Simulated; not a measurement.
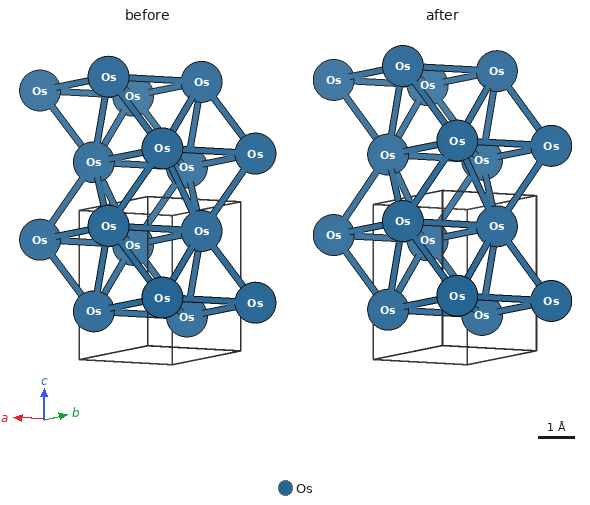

Left: a symmetric starting cell of Os. Right: the same structure after one change, at the same scale. A ball-and-stick model of the cell of the calculation, repeated 2 × 2 × 2 with one cell outlined, seen from a free direction.

Computed with DFT r2SCAN, scalar-relativistic, plane waves, PAW. Set-up: plane-wave cutoff 500 eV; k-point mesh 18 × 18 × 10; occupations gaussian; smearing width 0.1 eV; no spin polarisation.

Which change leads from the left to the right?

The cell is strained by +4.0 % along c and +1.0 % across it (volume +6.1 %), the atoms keeping their fractional coordinates. No relaxation follows. The starting cell wasn't computed here and needn't be at equilibrium, so the pressure needn't be due to the change alone.

How do the computed properties respond?

Near-neighbour distances before and after: Os–Os 2.675 → 2.755 Å, Os–Os 2.734 → 2.762 Å. The space group stays P6_3/mmc (No. 194). The pressure is −21.5 GPa (not all of it need come from the change, since the unchanged cell can be under pressure at this level too). The principal stresses (compression positive) are −32.3 GPa along c and −16.1 GPa across it. All forces vanish by symmetry.

The r2SCAN single point behind this (2 atoms in its input) took 9.5 s of wall time on one thread (processor not recorded). The program was a development build.
